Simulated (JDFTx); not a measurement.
# TiC (Fm-3m) in JDFTx: reference runs

How does TiC come out in PBE? The cell is run as given and disturbed, and energy against volume gives the equilibrium volume and stiffness.

All numbers are computed with JDFTx 1.7.0 (patched build); they aren't measurements. Logs are shortened: lines on timing, memory, paths and dates and some standing lists are left out, and cuts for length are marked. The log counts tension as positive stress, the text compression.

## Step 1: The structure

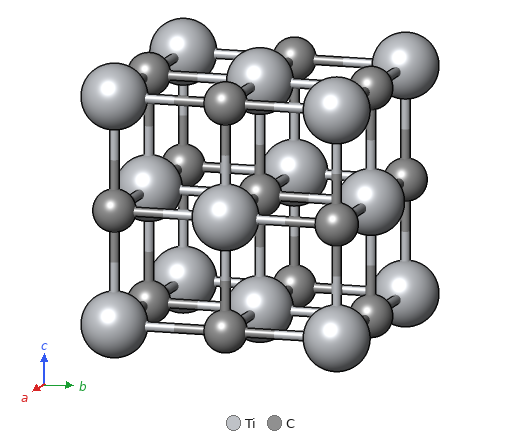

The structure, seen slightly off an axis (titanium light grey, carbon grey).

The cell is a database's computed one.

## Step 2: Single point, PBE

TiC.in reads:

```
lattice \
    0.0000000000     4.0926154775     4.0926154775 \
    4.0926154775     0.0000000000     4.0926154775 \
    4.0926154775     4.0926154775     0.0000000000
coords-type Lattice
ion Ti     0.0000000000     0.0000000000     0.0000000000 1
ion C      0.5000000000     0.5000000000     0.5000000000 1

ion-species pseudo/Ti.upf
ion-species pseudo/C.upf
elec-cutoff 42
elec-ex-corr gga-PBE
kpoint-folding 11 11 11
elec-smearing Fermi 0.0018374661
elec-n-bands 14
electronic-SCF nIterations 100 energyDiffThreshold 1e-08
electronic-minimize nIterations 30 energyDiffThreshold 1e-7
converge-empty-states yes
forces-output-coords Cartesian

dump-name run.$VAR
dump End Ecomponents EigStats BandEigs Kpoints Forces Stress
```

Potentials or basis: PseudoDojo-SR-PBE-0.5-standard.

Run with:

```console
$ jdftx -c 1 -i TiC.in -o TiC.out
```

What it wrote:

```text
*************** JDFTx 1.7.0 (patched build) ***************

[... 9 lines left out ...]
---------- Initializing the Grid ----------
R =
[            0      4.09262      4.09262  ]
[      4.09262            0      4.09262  ]
[      4.09262      4.09262            0  ]
unit cell volume = 137.099
G =
[  -0.767625   0.767625   0.767625  ]
[   0.767625  -0.767625   0.767625  ]
[   0.767625   0.767625  -0.767625  ]
Minimum fftbox size, Smin = [  36  36  36  ]
Chosen fftbox size, S = [  36  36  36  ]

---------- Exchange Correlation functional ----------
Initalized PBE GGA exchange.
Initalized PBE GGA correlation.

---------- Setting up pseudopotentials ----------
Width of ionic core gaussian charges (only for fluid interactions / plotting) set to 0

Reading pseudopotential file 'pseudo/Ti.upf':
  'Ti' pseudopotential, 'PBE' functional
  Generated using ONCVPSP code by D. R. Hamann
  12 valence electrons, 4 orbitals, 6 projectors, 1001 radial grid points, with lMax = 2
    3S    l: 0   occupation:  2.0   eigenvalue: -2.301740
    3P    l: 1   occupation:  6.0   eigenvalue: -1.428110
    3D    l: 2   occupation:  2.0   eigenvalue: -0.156511
    4S    l: 0   occupation:  2.0   eigenvalue: -0.164159
  Core radius for overlap checks: 1.61 bohrs.

Reading pseudopotential file 'pseudo/C.upf':
  'C' pseudopotential, 'PBE' functional
  Generated using ONCVPSP code by D. R. Hamann
  4 valence electrons, 2 orbitals, 4 projectors, 1001 radial grid points, with lMax = 1
    2S    l: 0   occupation:  2.0   eigenvalue: -0.505335
    2P    l: 1   occupation:  2.0   eigenvalue: -0.194238
  Core radius for overlap checks: 1.21 bohrs.

Initialized 2 species with 2 total atoms.

Folded 1 k-points by 11x11x11 to 1331 k-points.

---------- Setting up k-points, bands, fillings ----------
Reduced to 56 k-points under symmetry.
Computing the number of bands and number of electrons
Calculating initial fillings.
nElectrons:  16.000000   nBands: 14   nStates: 56

----- Setting up reduced wavefunction bases (one per k-point) -----
average nbasis = 1782.064 , ideal nbasis = 1782.382

---------- Setting up ewald sum ----------
Optimum gaussian width for ewald sums = 1.858795 bohr.
Real space sum over 1331 unit cells with max indices [  5  5  5  ]
Reciprocal space sum over 2197 terms with max indices [  6  6  6  ]

---------- Allocating electronic variables ----------
Initializing wave functions:  linear combination of atomic orbitals
Ti pseudo-atom occupations:   s ( 2 2 )  p ( 6 )  d ( 2 )
C pseudo-atom occupations:   s ( 2 )  p ( 2 )
	FillingsUpdate:  mu: +0.432193608  nElectrons: 16.000000
LCAOMinimize: Iter:   0  F: -63.7794665250301733  |grad|_K:  1.250e-02  alpha:  1.000e+00
	FillingsUpdate:  mu: +0.571466281  nElectrons: 16.000000
LCAOMinimize: Iter:   1  F: -64.0654088471562773  |grad|_K:  2.522e-04  alpha:  2.323e-01  linmin: -5.637e-02  cgtest:  4.688e-01
LCAOMinimize: Encountered beta<0, resetting CG.
[... 8 lines of inner loops ...]
LCAOMinimize: Encountered beta<0, resetting CG.
	FillingsUpdate:  mu: +0.569261524  nElectrons: 16.000000
LCAOMinimize: Iter:   5  F: -64.0657486377715202  |grad|_K:  7.647e-08  alpha:  5.559e-01  linmin: -2.993e-03  cgtest:  1.294e-02
LCAOMinimize: Converged (|Delta F|<1.000000e-06 for 2 iters).

-------- Electronic minimization -----------
Will mix electronic density at each iteration.
	FillingsUpdate:  mu: +0.569261524  nElectrons: 16.000000
	FillingsUpdate:  mu: +0.558237518  nElectrons: 16.000000
SCF: Cycle:  0   F: -64.100751083124393   dF: -3.500e-02   |Residual|: 7.158e-02   |deigs|: 3.470e-02
	FillingsUpdate:  mu: +0.549509572  nElectrons: 16.000000
SCF: Cycle:  1   F: -64.102676338330838   dF: -1.925e-03   |Residual|: 3.257e-02   |deigs|: 1.343e-02
	FillingsUpdate:  mu: +0.542949081  nElectrons: 16.000000
SCF: Cycle:  2   F: -64.103155880578356   dF: -4.795e-04   |Residual|: 7.824e-03   |deigs|: 8.994e-03
	FillingsUpdate:  mu: +0.544535023  nElectrons: 16.000000
SCF: Cycle:  3   F: -64.103155210279297   dF: +6.703e-07   |Residual|: 5.009e-03   |deigs|: 1.891e-03
	FillingsUpdate:  mu: +0.544201885  nElectrons: 16.000000
SCF: Cycle:  4   F: -64.103171745838168   dF: -1.654e-05   |Residual|: 2.478e-03   |deigs|: 2.861e-04
	FillingsUpdate:  mu: +0.543735298  nElectrons: 16.000000
SCF: Cycle:  5   F: -64.103174789634508   dF: -3.044e-06   |Residual|: 2.366e-04   |deigs|: 6.563e-04
	FillingsUpdate:  mu: +0.543792561  nElectrons: 16.000000
SCF: Cycle:  6   F: -64.103174959395673   dF: -1.698e-07   |Residual|: 1.851e-04   |deigs|: 7.126e-05
	FillingsUpdate:  mu: +0.543760902  nElectrons: 16.000000
SCF: Cycle:  7   F: -64.103175004755826   dF: -4.536e-08   |Residual|: 1.105e-04   |deigs|: 3.947e-05
	FillingsUpdate:  mu: +0.543760840  nElectrons: 16.000000
SCF: Cycle:  8   F: -64.103175012809828   dF: -8.054e-09   |Residual|: 1.219e-04   |deigs|: 9.225e-06
	FillingsUpdate:  mu: +0.543762405  nElectrons: 16.000000
SCF: Cycle:  9   F: -64.103175012818781   dF: -8.953e-12   |Residual|: 1.142e-04   |deigs|: 1.188e-05
SCF: Converged (|Delta E|<1.000000e-08 for 2 iters).

Setting wave functions to eigenvectors of Hamiltonian
Converging empty states (this may take a while): |deigs|: 4.389e-05

# Stress tensor in Cartesian coordinates [Eh/a0^3]:
[ -1.07637e-05            0            0  ]
[            0 -1.07637e-05            0  ]
[            0            0 -1.07637e-05  ]

# Ionic positions in lattice coordinates:
ion Ti   0.000000000000000   0.000000000000000   0.000000000000000 1
ion C   0.500000000000000   0.500000000000000   0.500000000000000 1

# Forces in Cartesian coordinates:
force Ti  -0.000000000000000  -0.000000000000000   0.000000000000000 1
force C   0.000000000000000  -0.000000000000000  -0.000000000000000 1

# Energy components:
   Eewald =      -51.2015050895754769
       EH =       11.4095213586404522
     Eloc =      -42.5959016828554979
      Enl =        0.5375357338409728
      Exc =      -10.8817266719838006
 Exc_core =        1.3377161073200687
       KE =       27.2912712581921291
-------------------------------------
     Etot =      -64.1030889864211559
       TS =        0.0000860263976298
-------------------------------------
        F =      -64.1031750128187809

IonicMinimize: Iter:   0  F: -64.103175012818781  |grad|_K:        nan
IonicMinimize: None of the convergence criteria satisfied after 0 iterations.

#--- Lowdin population analysis ---
# oxidation-state Ti +0.850
# oxidation-state C -0.805

Dumping 'run.eigStats' ...
	eMin: -1.537253 at state 0 ( [ +0.000000 +0.000000 +0.000000 ] spin 0 )
	HOMO: +0.538514 at state 34 ( [ +0.000000 +0.454545 +0.454545 ] spin 0 )
	mu  : +0.543780
	LUMO: +0.547235 at state 25 ( [ +0.000000 +0.272727 +0.363636 ] spin 0 )
	eMax: +1.052079 at state 54 ( [ +0.181818 +0.454545 -0.363636 ] spin 0 )
	HOMO-LUMO gap: +0.008721
	Optical gap  : +0.010278 at state 1 ( [ +0.000000 +0.000000 +0.090909 ] spin 0 )
Done!
[note: the HOMO, LUMO and gaps printed at the end count levels as full or empty at half filling, so they show a gap where a level is partly filled]
```

It took 61 s on 1 thread of Arm Neoverse V1, shared host; peak memory 0.09 GiB.

Results:

```yaml
Free_energy: -1744.3363 eV
Pressure: 0.3 GPa
Band_gap_on_the_k_mesh: none (metal or under the smearing width)
Loewdin_charges: Ti +0.85; C -0.81 e
```

Levels at points of the mesh, in eV from the Fermi level:
```tsv
k point	band 6	band 7	band 8	band 9	band 10	band 11
(0.00, 0.00, 0.00)	0.64	0.64	0.64	1.61	1.61	1.61
```

## Step 3: Single point, PBE (atoms moved at random, drawn with an rms of 0.05 Å)

TiC.in, as its differences from that of step 2:

```diff
@@ -5,4 +5,4 @@
 coords-type Lattice
-ion Ti     0.0000000000     0.0000000000     0.0000000000 1
-ion C      0.5000000000     0.5000000000     0.5000000000 1
+ion Ti    -0.0179180000     0.0215340000    -0.0071780000 1
+ion C      0.4843900000     0.5074340000     0.5141740000 1
```

Potentials or basis: PseudoDojo-SR-PBE-0.5-standard.

Run with:

```console
$ jdftx -c 1 -i TiC.in -o TiC.out
```

Wall time 11 min (1 thread of Arm Neoverse V1, shared host); peak memory 0.78 GiB.

Results (log left out):

```
Free energy            : -1744.3198 eV
Pressure               : 0.8 GPa
Largest force          : 0.551 eV/Å
Band gap on the k mesh : none (metal or under the smearing width)
Loewdin charges        : Ti +0.85; C -0.81 e
```

Forces in eV/Å, atoms in the order of the input:
```
Ti   0.147  0.474 -0.239
C   -0.147 -0.474  0.239
```

Stress tensor (GPa, compression positive):
```
 0.50 -0.13  0.07
-0.13  1.19  0.21
 0.07  0.21  0.62
```

Levels at points of the mesh, in eV from the Fermi level:
```csv
k point,band 5,band 6,band 7,band 8,band 9,band 10,band 11,band 12
"(0.00, 0.00, 0.00)",-12.48,0.49,0.53,0.62,1.18,1.47,1.75,1.91
```

Caveat: forces may be off by hundredths of an eV/Å.

## Step 4: Equation of state, PBE, 9.55 Å³/atom (volume scaled by 0.94)

TiC.in reads:

```
lattice \
    0.0000000000     4.0090692702     4.0090692702 \
    4.0090692702     0.0000000000     4.0090692702 \
    4.0090692702     4.0090692702     0.0000000000
coords-type Lattice
ion Ti     0.0000000000     0.0000000000     0.0000000000 1
ion C      0.5000000000     0.5000000000     0.5000000000 1

ion-species pseudo/Ti.upf
ion-species pseudo/C.upf
elec-cutoff 42
elec-ex-corr gga-PBE
kpoint-folding 11 11 11
elec-smearing Fermi 0.0018374661
elec-n-bands 14
electronic-SCF nIterations 100 energyDiffThreshold 1e-08
electronic-minimize nIterations 30 energyDiffThreshold 1e-7
forces-output-coords Cartesian

dump-name run.$VAR
dump End Ecomponents EigStats BandEigs Kpoints Forces Stress
```

Run with:

```console
$ jdftx -c 1 -i TiC.in -o TiC.out
```

Wall time 55 s (1 thread of Arm Neoverse V1, shared host); peak memory 0.09 GiB.

The run converged. Its results:

```
Free energy            : -1744.2695 eV
Pressure               : 18.0 GPa
Band gap on the k mesh : none (metal or under the smearing width)
Loewdin charges        : Ti +0.82; C -0.77 e
```

## Step 5: Equation of state, PBE, 9.75 Å³/atom (volume scaled by 0.96)

TiC.in, as its differences from that of step 4:

```diff
@@ -1,5 +1,5 @@
 lattice \
-    0.0000000000     4.0090692702     4.0090692702 \
-    4.0090692702     0.0000000000     4.0090692702 \
-    4.0090692702     4.0090692702     0.0000000000
+    0.0000000000     4.0373030826     4.0373030826 \
+    4.0373030826     0.0000000000     4.0373030826 \
+    4.0373030826     4.0373030826     0.0000000000
 coords-type Lattice
```

Run with:

```console
$ jdftx -c 1 -i TiC.in -o TiC.out
```

Run time: 56 s. Hardware: 1 thread of Arm Neoverse V1, shared host; peak memory 0.09 GiB.

It converged, with:

```
Free energy            : -1744.3069 eV
Pressure               : 11.5 GPa
Band gap on the k mesh : none (metal or under the smearing width)
Loewdin charges        : Ti +0.83; C -0.78 e
```

(Continued in part 2 of 2.)
